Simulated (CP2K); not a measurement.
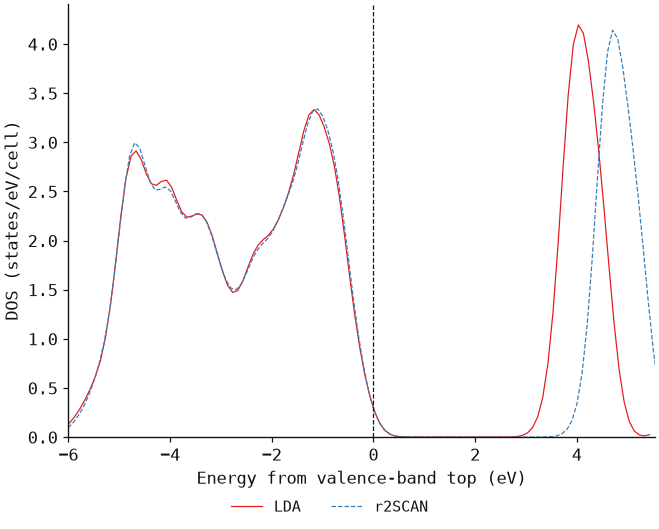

Total densities of states of fluorite-type ZrO₂, space group Fm-3m, 3 atoms in the primitive cell (cubic a = 5.090 Å), by two methods on the same cell. The DOS curves are built from the levels of the k mesh with Gaussians 0.55 eV wide, which also blur the band edges; ripples of that width can come from the mesh. Each is counted from its own valence-band top.

Question: How do the methods compare?

Answer: LDA gives a gap of 3.23 eV and r2SCAN gives a gap of 3.96 eV.

Settings. LDA: GTH_POTENTIALS Zr GTH-PADE-q12, O GTH-PADE-q6; TZVP-MOLOPT-PBE-GTH basis, no spin polarisation, no spin-orbit coupling, 9×9×9 k mesh, Fermi-Dirac smearing of 0.01 eV (CP2K). r2SCAN: POTENTIAL_UZH Zr GTH-SCAN-q12, O GTH-SCAN-q6; TZVP-MOLOPT-SCAN-GTH basis, no spin polarisation, no spin-orbit coupling, 9×9×9 k mesh, Fermi-Dirac smearing of 0.1 eV (CP2K 2026.2).

Gaps are the smallest over all k points computed. The cell is at 2 GPa in r2SCAN and −10 GPa in LDA. The basis of atomic orbitals isn't converged, which shifts gaps and empty levels. LDA, GGA and most meta-GGA functionals understate gaps. The usual form of ZrO2 is monoclinic (baddeleyite).

Wall time of the runs with 3 atoms in the input: LDA band structure, 3 min; r2SCAN band structure, 11 min. They ran on one thread of AMD EPYC 7R43 (Zen 3). Launch command: `OMP_NUM_THREADS=1 cp2k.psmp -i zro2_bands.inp -o zro2_bands.out`. This isn't a like-for-like benchmark. The hosts were shared, so the times are rough.
